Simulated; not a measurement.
The input:

```
crystal:
  lattice:
    - [3.6901667953, 0.0, 0.0]
    - [-1.8450833976, 3.1957781889, 0.0]
    - [0.0, 0.0, 6.048634242]
  atoms:
    - { symbol: Hf, position: [0.6666666667, 0.3333333333, 0.9878740778] }
    - { symbol: Se, position: [0.0, 0.0, 0.253516509] }
    - { symbol: S, position: [0.3333333333, 0.6666666667, 0.7586094133] }
kpoints:
  mp_grid: { grid: [12, 12, 4] }
  band_path:
    path:
      - [0.0, 0.0, 0.0]
      - [0.5, 0.0, 0.0]
      - [0.3333333333, 0.3333333333, 0.0]
      - [0.0, 0.0, 0.5]
      - [0.5, 0.0, 0.5]
      - [0.3333333333, 0.3333333333, 0.5]
      - [0.0, 0.5, 0.5]
    npoints: 1
hamiltonian:
  xc: r2scan
scf:
  occupations: { method: fixed }
  n_extra_bands: 4
output:
  forces: true
  stress: true
  eigenvalues: true
  write_density: true
  write_potential: true
  elf: true
  volumetric_format: npy
```

Command:
```bash
dft run input.yaml --threads 2 --pin off --max-ram 2211MiB --backend cpu --events-out ev --progress --plain --runs-dir out
```

What will the density of states look like?

There is a gap; over the k points computed it is 1.03 eV (indirect; the smallest direct gap is 1.93 eV). The upper group of valence states starts about 5.3 eV under the valence-band top, with a gap beneath it; it holds about 12 electrons a cell. Within the window shown, the tallest peak of the filled states lies 2.9 eV under the valence-band top, at about 5.4 states per eV and cell.

Spin-orbit coupling is left out, which matters for Hf.

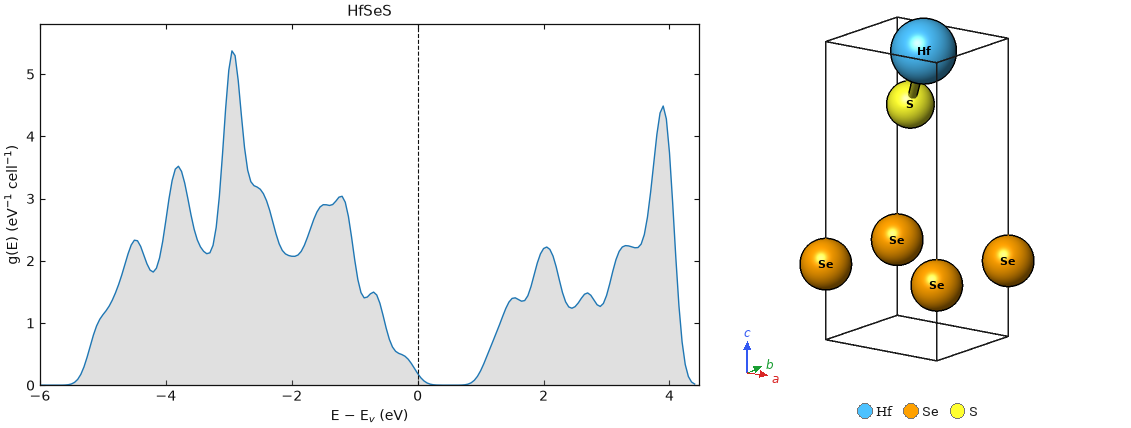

Density of states, beside the structure. Energies are counted from the top of the valence band. The curve is built from the levels of the k mesh with Gaussians 0.3 eV wide, which also blur the band edges.

The r2SCAN single point behind this (3 atoms in its input) took 36 s of wall time on 2 threads of Arm Neoverse N1. The host was shared with other jobs. The program was a development build.
